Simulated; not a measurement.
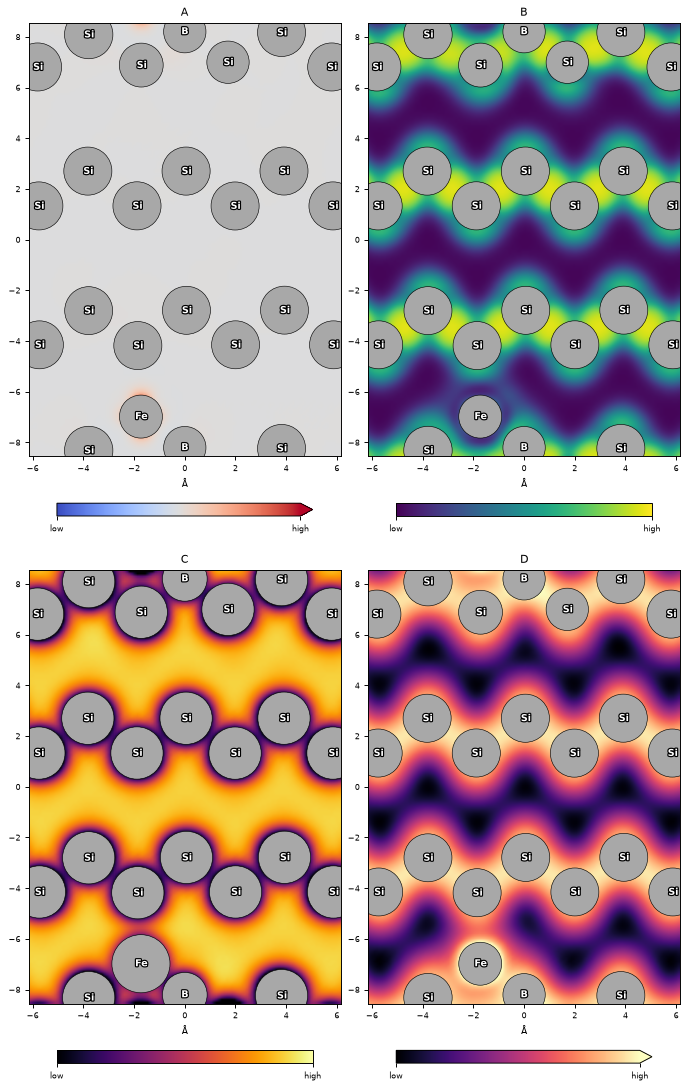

FeSi53B (cell charge −1, with a compensating background) (cell with a defect): 4 fields on the (011̄) plane of the calculation cell, with unlabelled colour scales. Grey discs cover the atomic cores.

Spin-polarised.

All numbers below come from an electronic-structure code, DFT PBE, scalar-relativistic, plane waves, PAW.

> Match the panels to the quantities (electron localisation function, electrostatic potential energy of an electron, spin density and valence pseudo-density).

Panel A: spin density (confined to the magnetic sites and close to zero elsewhere). Panel B: electron localisation function. Panel C: electrostatic potential energy of an electron (low next to the atoms, rising into the space between them). Panel D: valence pseudo-density. From the grid: Si–B (2.09 Å): ρ is about 0.64 e/Å³ halfway; the ELF peaks at about 0.95 between the atoms.

The PBE relaxation behind this (55 atoms in its input) took 2.8 min on 4 threads of virtual AMD Turin (Zen 5), with a peak memory of 5.7 GiB. The host was shared, and the program was a development build.
